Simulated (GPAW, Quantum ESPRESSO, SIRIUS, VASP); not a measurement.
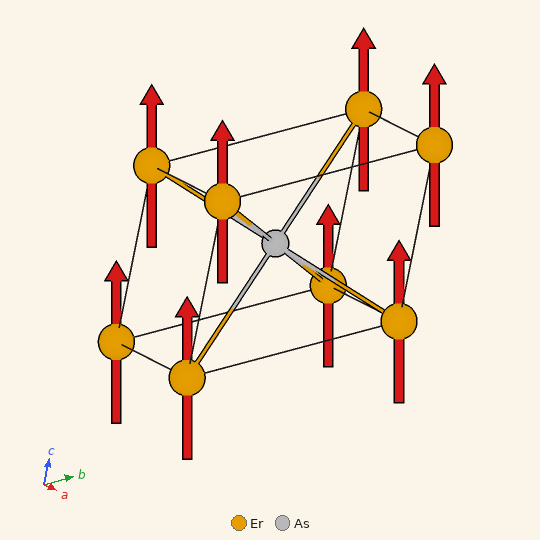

ErAs, rock salt (NaCl type), space group Fm-3m (No. 225), a = 5.732 Å, b = 5.732 Å, c = 5.732 Å, α = 90.00°, β = 90.00°, γ = 90.00°. The run's cell of 2 atoms, with the site moments from Quantum ESPRESSO (SSSP 1.3 efficiency) as arrows (above 0.25 μB; red up, blue down). The cell is a structure as deposited in the Crystallography Open Database.

One fixed geometry in four programs or potential sets. Alike in all runs: functional PBE; k mesh 8 × 8 × 8 on the run's cell of 2 atoms; occupations fermi-dirac, width 0.05 eV; collinear spin, ferromagnetic start; no spin-orbit coupling. All runs are metallic.

```tsv
program	pressure (GPa)	net moment (μB per cell of 2)
Quantum ESPRESSO (SSSP 1.3 efficiency)	2.9	2.78
GPAW (PAW data 1.2.1)	?	?
VASP (PBE potentials, release 64 Er, As)	3.6	2.78
SIRIUS (SSSP 1.3.0 PBE efficiency)	2.9	2.78
```

### Estimate the row of GPAW (PAW data 1.2.1).

A pressure of 3.9 GPa and a moment of 2.73 μB. The other rows span 2.9 to 3.6 GPa and 2.78 to 2.78 μB.

### Is this cell larger or smaller than the equilibrium cell of this functional?

Smaller: all pressures given are positive (2.9 to 3.9 GPa), so its volume would grow.

Plane-wave pressures hold the error of each finite cutoff. Each run keeps the magnetic state that it reached from a ferromagnetic start.

Notes on single rows: GPAW (PAW data 1.2.1): one-centre terms of the f shell are cut off.

Caveat: semilocal functionals without U treat localised f shells poorly, and where the shell is open runs can settle in different occupations.

Wall-clock times with 2 atoms in the input: PBE single point in Quantum ESPRESSO, 2 min on 2 MPI ranks. Each time covers all that its run computed. The hosts were shared with other jobs. The version of Quantum ESPRESSO was 7.5.
